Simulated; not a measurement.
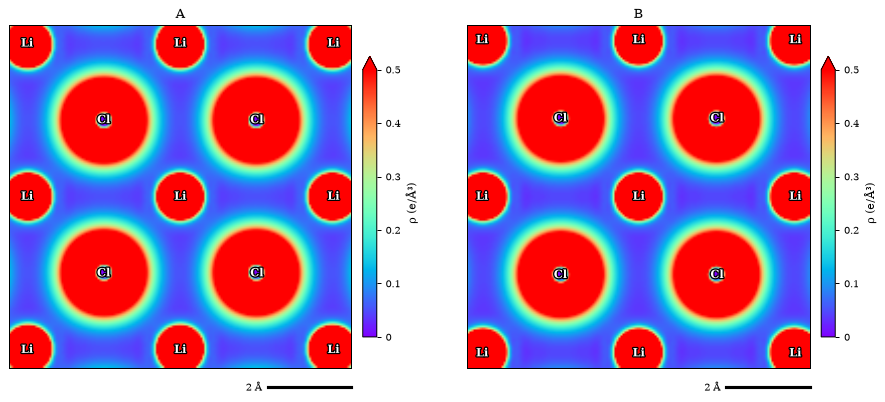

LiCl. The valence charge density (pseudo) of two cells that differ in size, on the (110) plane of each (indices in the axes of the calculation cell), at one length scale and on one colour scale: B has 18.8 Å³ an atom and A 17.6.

The calculation used DFT PBE, scalar-relativistic, plane waves, PAW.

The density is the valence pseudo-density of a PAW calculation; it isn't the true density close to the nuclei.

Q: What does the compression do to the bonding and the properties?

A: From the larger cell to the smaller, Li–Cl goes from 2.66 to 2.60 Å, and the density at its midpoint from 0.18 to 0.2 e/Å³; the pressure goes from −2.5 to −0.9 GPa; the Kohn–Sham gap goes from 5.8 eV to 6.1 eV.

Cost: of two timed runs behind this (PBE single point; inputs of 2 atoms), the shorter took 0.94 s of wall time and the longer 0.99 s, on one thread of Arm Neoverse V2. The hosts were shared, so the times are rough. The program was a development build.
